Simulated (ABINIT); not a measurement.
Run report: WC, geometry relaxation (part 1 of 2)

- system: WC (Fm-3m, 2 atoms in the cell)
- method: Kohn-Sham DFT of a periodic cell, PBEsol, PseudoDojo NC SR PBEsol v0.4.1 standard, no spin polarisation (ABINIT 10.8.3)

The structure derives from a Materials Project entry.

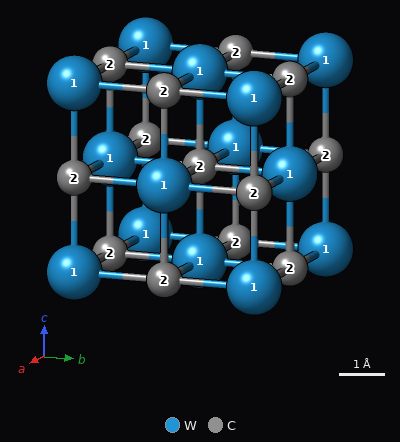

*The input geometry (ball-and-stick view of the cell 4 times as large as that of the calculation, set on its symmetry axes, seen slightly off an axis; atoms are numbered from 1 in the order of the input).*

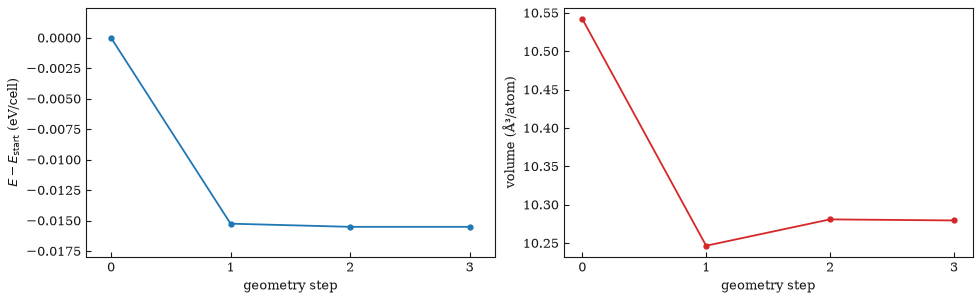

*Progress of the relaxation, step by step (steps are counted from 0).*

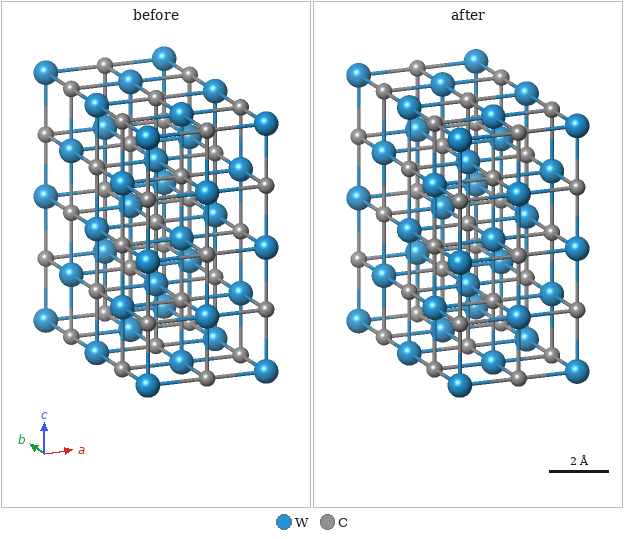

*Before (left) and after (right) the relaxation, at one scale (ball-and-stick view of the cell 4 times as large as that of the calculation, set on its symmetry axes, repeated 1 × 2 × 2, seen slightly off an axis).*

After 3 geometry steps the energy has fallen by 15.5 meV per cell of the calculation. All forces vanish by symmetry, so only the cell relaxes. The atoms keep their places relative to the cell (all moves are under 0.005 Å). The drawn cell changes as follows: a = b = c 4.385 → 4.349 Å (−0.8 %); the volume changes by −2.5 %. Among the contacts that change: W1–C2 2.193 → 2.174 Å. The space group stays Fm-3m (No. 225). (Atoms are counted from 1 in the order of the input.)

These pictures come from the run below.

Input file
```
# Pseudopotentials
pp_dirpath "./"
pseudos "W.upf, C.upf"

# Structure
acell 3*1.0
rprim
     0.0000000000     4.1435722378     4.1435722378
     4.1435722378     0.0000000000     4.1435722378
     4.1435722378     4.1435722378     0.0000000000
ntypat 2
znucl 74 6
natom 2
typat 1 2
chkprim 0
chksymtnons 0
tolsym 1.0e-6
xred
            0.0            0.0            0.0
            1/2            1/2            1/2

# Plane-wave basis
ecut 41.0
ecutsm 0.5

# k points
kptopt 1
ngkpt 8 8 8
nshiftk 1
shiftk 0.0 0.0 0.0

# Exchange and correlation
ixc -116133

# Bands and occupations
nband 13
occopt 3
tsmear 0.00183747

# SCF cycle
nstep 80
tolvrs 1.0e-12

# Output
iomode 3
prteig 0
prtebands 0
prtwf 0
prtden 0

# Relaxation
ionmov 2
optcell 2
ntime 50
tolmxf 2.0e-5
dilatmx 1.08
```

Command:
```bash
abinit run.abi > log 2>&1
```

Output
```
.Version 10.8.3 of ABINIT
 Symmetries : space group Fm -3 m (#225); Bravais cF (face-center cubic)
================================================================================
 Values of the parameters that define the memory need of the present run
     intxc =       0    ionmov =       2      iscf =       7    lmnmax =       8
     lnmax =       8     mgfft =      40  mpssoang =       4    mqgrid =    3001
     natom =       2  nloc_mem =       1    nspden =       1   nspinor =       1
    nsppol =       1      nsym =      48    n1xccc =    2501    ntypat =       2
    occopt =       3   xclevel =       2
       mpw =        2269          nfft =       64000          nkpt =          29
================================================================================
================================================================================

--------------------------------------------------------------------------------
------------- Echo of variables that govern the present computation ------------
--------------------------------------------------------------------------------
 -outvars: echo values of preprocessed input variables --------
            acell      1.0000000000E+00  1.0000000000E+00  1.0000000000E+00 Bohr
              amu      1.83850000E+02  1.20110000E+01
          chkprim           0
      chksymtnons           0
          dilatmx      1.08000000E+00
             ecut      4.10000000E+01 Hartree
           ecutsm      5.00000000E-01 Hartree
           ionmov           2
              ixc     -116133
         kptrlatt        8    0    0      0    8    0      0    0    8
          kptrlen      4.68791684E+01
            natom           2
            nband          13
            ngfft          40      40      40
             nkpt          29
            nstep          80
             nsym          48
            ntime          50
           ntypat           2
           occopt           3
          optcell           2
           prtden           0
        prtebands           0
           prteig           0
            prtwf           0
            rprim      0.0000000000E+00  4.1435722378E+00  4.1435722378E+00
                       4.1435722378E+00  0.0000000000E+00  4.1435722378E+00
                       4.1435722378E+00  4.1435722378E+00  0.0000000000E+00
          spgroup         225
           tolmxf      2.00000000E-05
           tolsym      1.00000000E-06
           tolvrs      1.00000000E-12
           tsmear      1.83747000E-03 Hartree
            typat      1  2
           xangst      0.0000000000E+00  0.0000000000E+00  0.0000000000E+00
                       2.1926839985E+00  2.1926839985E+00  2.1926839985E+00
            xcart      0.0000000000E+00  0.0000000000E+00  0.0000000000E+00
                       4.1435722378E+00  4.1435722378E+00  4.1435722378E+00
             xred      0.0000000000E+00  0.0000000000E+00  0.0000000000E+00
                       5.0000000000E-01  5.0000000000E-01  5.0000000000E-01
            znucl       74.00000    6.00000

================================================================================

 chkinp: Checking input parameters for consistency.

================================================================================
== DATASET  1 ==================================================================

--- !DatasetInfo
iteration_state: {dtset: 1, }
dimensions: {natom: 2, nkpt: 29, mband: 13, nsppol: 1, nspinor: 1, nspden: 1, mpw: 2269, }
cutoff_energies: {ecut:  41.0, pawecutdg:  -1.0, }
electrons: {nelect:   1.80000000E+01, charge:   0.00000000E+00, occopt:   3.00000000E+00, tsmear:   1.83747000E-03, }
meta: {optdriver: 0, ionmov: 2, optcell: 2, iscf: 7, paral_kgb: 0, }
...

 Real(R)+Recip(G) space primitive vectors, cartesian coordinates (Bohr,Bohr^-1):
 R(1)=  0.0000000  4.1435722  4.1435722  G(1)= -0.1206688  0.1206688  0.1206688
 R(2)=  4.1435722  0.0000000  4.1435722  G(2)=  0.1206688 -0.1206688  0.1206688
 R(3)=  4.1435722  4.1435722  0.0000000  G(3)=  0.1206688  0.1206688 -0.1206688
 Unit cell volume ucvol=  1.4228357E+02 bohr^3
 Angles (23,13,12)=  6.00000000E+01  6.00000000E+01  6.00000000E+01 degrees

 getcut: wavevector=  0.0000  0.0000  0.0000  ngfft=  40  40  40
         ecut(hartree)=     47.822   => boxcut(ratio)=   2.19275

--- Pseudopotential description ------------------------------------------------
- pspini: atom type   1  psp file is ./W.upf
  74.00000  14.00000  180301                  znucl, zion, pspdat
12 -116133 3 -1 1396                          pspcod,pspxc,lmax,lloc,mmax
     nproj     2     2     2     2

- pspini: atom type   2  psp file is ./C.upf
   6.00000   4.00000  180301                  znucl, zion, pspdat
12 -116133 1 -1 1248                          pspcod,pspxc,lmax,lloc,mmax
     nproj     2     2     0     0

   2.85529726E+02                                ecore*ucvol(ha*bohr**3)
--------------------------------------------------------------------------------

================================================================================

=== [ionmov= 2] Broyden-Fletcher-Goldfarb-Shanno method (forces)
================================================================================

--- Iteration: ( 1/50) Internal Cycle: (1/1)
--------------------------------------------------------------------------------

---SELF-CONSISTENT-FIELD CONVERGENCE--------------------------------------------

--- !BeginCycle
iteration_state: {dtset: 1, itime: 1, icycle: 1, }
solver: {iscf: 7, nstep: 80, nline: 4, wfoptalg: 0, }
tolerances: {tolvrs: 1.00E-12, }
...

     iter   Etot(hartree)      deltaE(h)  residm     vres2
 ETOT  1  -81.631721161173    -8.163E+01 3.588E-01 1.228E+03
 ETOT  2  -81.516851192180     1.149E-01 7.115E-02 2.323E+03
 ETOT  3  -81.819499518754    -3.026E-01 1.195E-02 1.927E+00
 ETOT  4  -81.819724623700    -2.251E-04 2.189E-03 6.390E-01
 ETOT  5  -81.819737047528    -1.242E-05 2.946E-04 3.922E-01
 ETOT  6  -81.819786352814    -4.931E-05 6.237E-04 4.003E-02
 ETOT  7  -81.819791936431    -5.584E-06 1.366E-04 3.152E-04
 ETOT  8  -81.819791980578    -4.415E-08 3.969E-04 6.848E-07
 ETOT  9  -81.819791980649    -7.078E-11 8.142E-05 5.925E-08
 ETOT 10  -81.819791980657    -7.432E-12 2.543E-04 1.276E-11
 ETOT 11  -81.819791980654     2.942E-12 4.995E-05 6.686E-12
 ETOT 12  -81.819791980657    -3.624E-12 1.637E-04 2.664E-14

 At SCF step   12       vres2   =  2.66E-14 < tolvrs=  1.00E-12 =>converged.

 Cartesian components of stress tensor (hartree/bohr^3)
  sigma(1 1)=  3.14584172E-04  sigma(3 2)=  0.00000000E+00
  sigma(2 2)=  3.14584172E-04  sigma(3 1)=  0.00000000E+00
  sigma(3 3)=  3.14584172E-04  sigma(2 1)=  0.00000000E+00

--- !ResultsGS
iteration_state: {dtset: 1, itime: 1, icycle: 1, }
comment   : Summary of ground state results
lattice_vectors:
- [  0.0000000,   4.1435722,   4.1435722, ]
- [  4.1435722,   0.0000000,   4.1435722, ]
- [  4.1435722,   4.1435722,   0.0000000, ]
lattice_lengths: [   5.85990,    5.85990,    5.85990, ]
lattice_angles: [ 60.000,  60.000,  60.000, ] # degrees, (23, 13, 12)
lattice_volume:   1.4228357E+02
convergence: {deltae: -3.624E-12, res2:  2.664E-14, residm:  1.637E-04, diffor: null, }
etotal    :  -8.18197920E+01
entropy   :   0.00000000E+00
fermie    :   6.86115954E-01
cartesian_stress_tensor: # hartree/bohr^3
- [  3.14584172E-04,   0.00000000E+00,   0.00000000E+00, ]
- [  0.00000000E+00,   3.14584172E-04,   0.00000000E+00, ]
- [  0.00000000E+00,   0.00000000E+00,   3.14584172E-04, ]
pressure_GPa:  -9.2554E+00
xred      :
- [  0.0000E+00,   0.0000E+00,   0.0000E+00,  W]
- [  5.0000E-01,   5.0000E-01,   5.0000E-01,  C]
cartesian_forces: # hartree/bohr
- [ -0.00000000E+00,  -0.00000000E+00,  -0.00000000E+00, ]
- [ -0.00000000E+00,  -0.00000000E+00,  -0.00000000E+00, ]
force_length_stats: {min:   0.00000000E+00, max:   0.00000000E+00, mean:   0.00000000E+00, }
...

 Integrated electronic density in atomic spheres:
 ------------------------------------------------
 Atom  Sphere_radius  Integrated_density
    1        2.00000         10.14964896
    2        2.00000          4.08005786

---OUTPUT-----------------------------------------------------------------------

 Cartesian coordinates (xcart) [bohr]
  0.00000000000000E+00  0.00000000000000E+00  0.00000000000000E+00
  4.14357223780000E+00  4.14357223780000E+00  4.14357223780000E+00
 Reduced coordinates (xred)
  0.00000000000000E+00  0.00000000000000E+00  0.00000000000000E+00
  5.00000000000000E-01  5.00000000000000E-01  5.00000000000000E-01
 Cartesian forces (fcart) [Ha/bohr]; max,rms= 0.00000E+00 0.00000E+00 (free atoms)
 -0.00000000000000E+00 -0.00000000000000E+00 -0.00000000000000E+00
 -0.00000000000000E+00 -0.00000000000000E+00 -0.00000000000000E+00
 Gradient of E wrt nuclear positions in reduced coordinates (gred)
  0.00000000000000E+00  0.00000000000000E+00  0.00000000000000E+00
  0.00000000000000E+00  0.00000000000000E+00  0.00000000000000E+00
 Scale of Primitive Cell (acell) [bohr]
  1.00000000000000E+00  1.00000000000000E+00  1.00000000000000E+00
 Real space primitive translations (rprimd) [bohr]
  0.00000000000000E+00  4.14357223780000E+00  4.14357223780000E+00
  4.14357223780000E+00  0.00000000000000E+00  4.14357223780000E+00
  4.14357223780000E+00  4.14357223780000E+00  0.00000000000000E+00
 Unitary Cell Volume (ucvol) [Bohr^3]=  1.42283565433482E+02
 Angles (23,13,12)= [degrees]
  6.00000000000000E+01  6.00000000000000E+01  6.00000000000000E+01
 Lengths [Bohr]
  5.85989605536940E+00  5.85989605536940E+00  5.85989605536940E+00
 Stress tensor in cartesian coordinates (strten) [Ha/bohr^3]
  3.14584171852060E-04  0.00000000000000E+00  0.00000000000000E+00
  0.00000000000000E+00  3.14584171852062E-04  0.00000000000000E+00
  0.00000000000000E+00  0.00000000000000E+00  3.14584171852062E-04
 Total energy (etotal) [Ha]= -8.18197919806572E+01

--- Iteration: ( 2/50) Internal Cycle: (1/1)
--------------------------------------------------------------------------------

---SELF-CONSISTENT-FIELD CONVERGENCE--------------------------------------------

--- !BeginCycle
iteration_state: {dtset: 1, itime: 2, icycle: 1, }
solver: {iscf: 7, nstep: 80, nline: 4, wfoptalg: 0, }
tolerances: {tolvrs: 1.00E-12, }
...

     iter   Etot(hartree)      deltaE(h)  residm     vres2
 ETOT  1  -81.815220213505    -8.182E+01 9.824E-04 4.637E+01
 ETOT  2  -81.812641333937     2.579E-03 7.702E-05 6.165E+01
 ETOT  3  -81.820237271048    -7.596E-03 1.887E-04 8.275E-01
 ETOT  4  -81.820351984553    -1.147E-04 2.712E-05 4.873E-03
 ETOT  5  -81.820352590745    -6.062E-07 6.126E-05 8.761E-06
 ETOT  6  -81.820352591432    -6.863E-10 1.011E-05 2.437E-08
 ETOT  7  -81.820352591431     1.094E-12 2.980E-05 1.622E-10
 ETOT  8  -81.820352591429     1.137E-12 5.639E-06 5.473E-13

 At SCF step    8       vres2   =  5.47E-13 < tolvrs=  1.00E-12 =>converged.

 Cartesian components of stress tensor (hartree/bohr^3)
  sigma(1 1)= -4.29373574E-05  sigma(3 2)=  0.00000000E+00
  sigma(2 2)= -4.29373574E-05  sigma(3 1)=  0.00000000E+00
  sigma(3 3)= -4.29373574E-05  sigma(2 1)=  0.00000000E+00

--- !ResultsGS
iteration_state: {dtset: 1, itime: 2, icycle: 1, }
comment   : Summary of ground state results
lattice_vectors:
- [  0.0000000,   4.1044672,   4.1044672, ]
- [  4.1044672,   0.0000000,   4.1044672, ]
- [  4.1044672,   4.1044672,   0.0000000, ]
lattice_lengths: [   5.80459,    5.80459,    5.80459, ]
lattice_angles: [ 60.000,  60.000,  60.000, ] # degrees, (23, 13, 12)
lattice_volume:   1.3829305E+02
convergence: {deltae:  1.137E-12, res2:  5.473E-13, residm:  5.639E-06, diffor: null, }
etotal    :  -8.18203526E+01
entropy   :   0.00000000E+00
fermie    :   7.08992153E-01
cartesian_stress_tensor: # hartree/bohr^3
- [ -4.29373574E-05,   0.00000000E+00,   0.00000000E+00, ]
- [  0.00000000E+00,  -4.29373574E-05,   0.00000000E+00, ]
- [  0.00000000E+00,   0.00000000E+00,  -4.29373574E-05, ]
pressure_GPa:   1.2633E+00
xred      :
- [  0.0000E+00,   0.0000E+00,   0.0000E+00,  W]
- [  5.0000E-01,   5.0000E-01,   5.0000E-01,  C]
cartesian_forces: # hartree/bohr
- [ -0.00000000E+00,  -0.00000000E+00,  -0.00000000E+00, ]
- [ -0.00000000E+00,  -0.00000000E+00,  -0.00000000E+00, ]
force_length_stats: {min:   0.00000000E+00, max:   0.00000000E+00, mean:   0.00000000E+00, }
...
```
